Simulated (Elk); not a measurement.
# RbAu: 6 runs along one coordinate

System: RbAu (Pm-3m, 2 atoms in the cell).
Method: Kohn-Sham DFT of a periodic cell, PBE, APW+lo converged, no spin polarisation (Elk 11.2.3 (patched build)).

The 6 runs differ only in the geometry, by an even scaling of the cell at fixed fractional positions. The structure derives from an entry of the Crystallography Open Database.

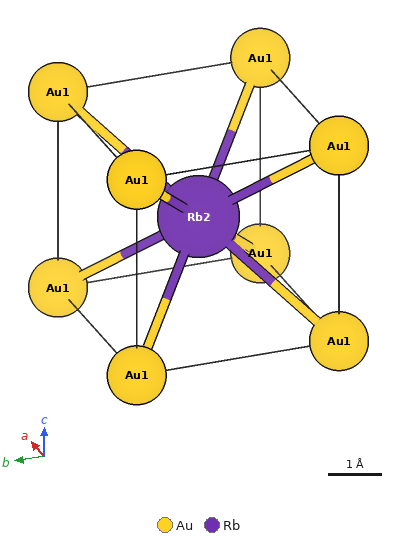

Figure 1. The structure of run 4 (ball-and-stick view of the cell of the calculation, seen at an oblique angle; atoms are numbered from 1 in the order of the input). An atom can appear more than once, as a periodic image.

### Input of run 4
```
tasks
  0

xctype
  20

rgkmax
  10.0

gmaxvr
  20.0

lmaxapw
  10

lmaxo
  8

nrmtscf
  1.5

nxlo
  2

lorbcnd
  .true.

nempty
  8

epspot
  1e-06

epsengy
  1e-05

maxscl
  120

stype
  3

swidth
  0.001837466

tforce
  .true.

sppath
  './'

avec
  7.79538456836 0.00000000000 0.00000000000
  0.00000000000 7.79538456836 0.00000000000
  0.00000000000 0.00000000000 7.79538456836

atoms
  2
  'Au.in'
  1
  0.0000000000 0.0000000000 0.0000000000   0.000 0.000 0.000
  'Rb.in'
  1
  0.5000000000 0.5000000000 0.5000000000   0.000 0.000 0.000

ngridk
  7 7 7
```

Command:
```bash
OMP_NUM_THREADS=2 elk
```

Run 3 has the same physical settings and fractional positions; its lattice vectors (Å) are:
```
   4.070496    0.000000    0.000000
   0.000000    4.070496    0.000000
   0.000000    0.000000    4.070496
```

### Results, with one run withheld

```tsv
run	volume per atom (Å³)	free energy per atom, from the lowest run given (meV)	gap on the mesh (eV)
1	32.345	26.90	1.07
2	33.034	18.50	1.08
3	33.722	?	?
4	35.098	3.37	1.12
5	35.786	1.10	1.14
6	36.475	0.00	1.15
```

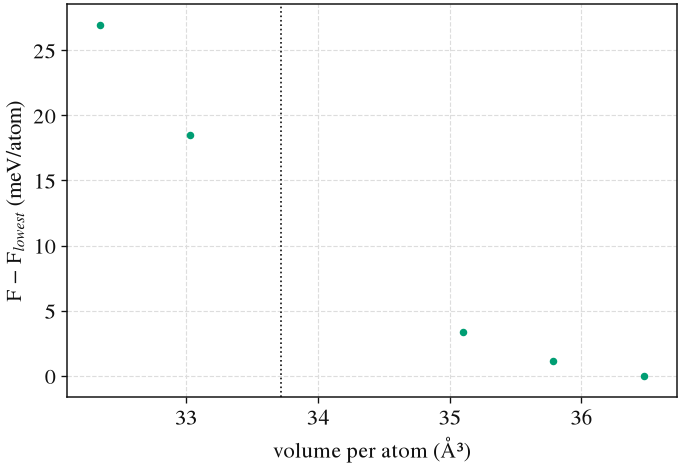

Figure 2. Free energy per atom of the runs given; the dotted line marks run 3.

Estimate the energy of run 3 from the others.

A cubic polynomial in V^(−2/3) (the Birch–Murnaghan form), fitted to the 5 runs given, misses them by under 0.01 meV per atom. With x = V^(−2/3) − 0.09439 Å⁻², it reads F = 6.4731 + 3259.2 x + 4.0716e+05 x² + 1.6452e+06 x³ (meV per atom). At run 3 it gives 11.91 meV per atom, and the run itself gives 11.92. The fit has no minimum inside this range. The gap on the mesh goes, without turning, from 1.07 eV in run 1 to 1.15 eV in run 6; run 3 has 1.09 eV. These are gaps of this functional on this mesh, which can miss the band edges; they aren't the measured gap.

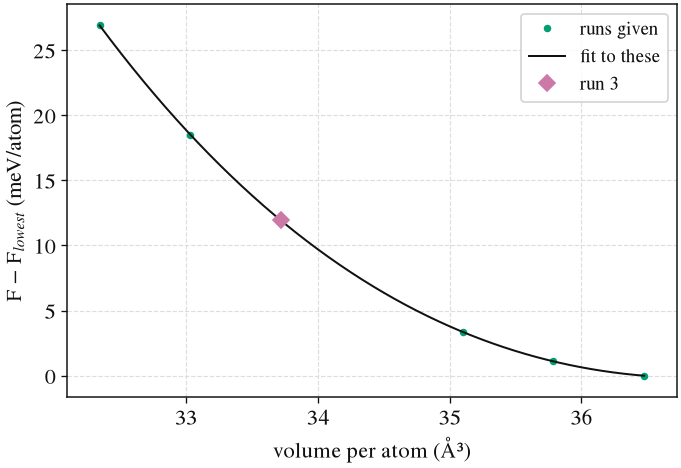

Figure 3. The fit and the withheld run.

### End of the output (run 3)
```
[...]

Charges :
 core                        :    76.00000000
 valence                     :    40.00000000
 interstitial                :    2.463024463
 muffin-tins (core leakage)
  species : 1 (Au)
   atom 1                    :    78.12337544     (  0.9769561350E-04)
  species : 2 (Rb)
   atom 1                    :    35.41360010     (  0.9197835260E-04)
 total in muffin-tins        :    113.5369755
 total calculated charge     :    115.9998312
 total charge                :    116.0000000
 error                       :   0.1688076367E-03

┌──────────────────────────────┐
│ Self-consistent loop stopped │
└──────────────────────────────┘

Wrote STATE.OUT

Warning : forces can be off the total's slope at a low rgkmax or by a GGA

Forces :
 species :    1 (Au)
  atom :    1
   Hellmann-Feynman          :     0.00000000    0.00000000    0.00000000
   IBS                       :     0.00000000   -0.00000000    0.00000000
   total force               :     0.00000000    0.00000000    0.00000000
   total magnitude           :     0.00000000
 species :    2 (Rb)
  atom :    1
   Hellmann-Feynman          :     0.00000000    0.00000000    0.00000000
   IBS                       :    -0.00000000    0.00000000    0.00000000
   total force               :    -0.00000000    0.00000000    0.00000000
   total magnitude           :     0.00000000
```

The program warns: forces can be off the total's slope: 2 to 8 per cent in diamond at rgkmax 7 and under, 4e-4 Ha/bohr in iron by PBE: check them with a larger rgkmax. Spin–orbit coupling is left out, which matters for Au.

Run times: 6 timed runs behind this (PBE equation of state; inputs of 2 atoms) took 31 to 35 s of wall time each (median 33 s), on 2 threads of Arm Neoverse V2. The hosts were shared with other jobs.
